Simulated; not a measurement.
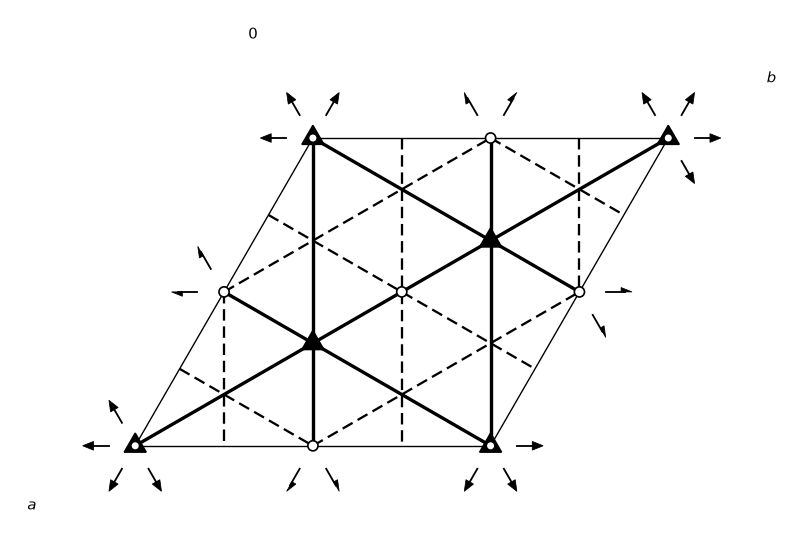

Symmetry elements of a space group, projected down c, computed from the operations of a computed or model structure of composition CaMg2Bi2.

Symbols follow the International Tables: origin at the upper left, the third axis towards the viewer; heavy, dashed, dotted, dash-dotted and dash-dot-dot lines are mirror, in-plane glide, out-of-plane glide, diagonal (n; with arrows d) and double (e) glide planes seen edge on; arrows at the rim are 2 (full head) and 2₁ (half head) axes in the plane; the corner sign is a plane parallel to the page; fractions are heights. Handed screw axes carry their printed symbol instead of tails.

Which space group is it?

P-3m1 (No. 164); primitive trigonal (hexagonal lattice), point group -3m, 12 general positions a cell.

List the elements shown.

−3 axes along c at (0, 0); 3 axes along c at (1/3, 2/3), (2/3, 1/3); inversion centres at (0, 0), (0, 1/2), (1/2, 0), (1/2, 1/2); mirror planes holding c and [1 2 0] or [2 1 0] or [−1 1 0]; in-plane glide planes holding c and [1 2 0] or [2 1 0] or [−1 1 0]; 2 axes along [1 1 0] at height 0; 2 axes along a at height 0; 2 axes along b at height 0; 2₁ axes along [1 1 0] at height 0; 2₁ axes along a at height 0; 2₁ axes along b at height 0. Heights repeat every half period; positions are (a, b) fractions, modulo 1.

Write the general positions (in any order).

x, y, z; −x, −y, −z; −y, x−y, z; y, −x+y, −z; −x+y, −x, z; x−y, x, −z; y, x, −z; −y, −x, z; x−y, −y, −z; −x+y, y, z; −x, −x+y, −z; x, x−y, z

The LDA cell relaxation behind this (5 atoms in its input) needed 92 s on one thread of Arm Neoverse V1. Launch command: `dft run input.yaml --threads 1 --pin off --max-ram 2560MiB --backend cpu --events-out ev --progress --plain --runs-dir out`. The host was shared, so the time is rough. The program was a development build.
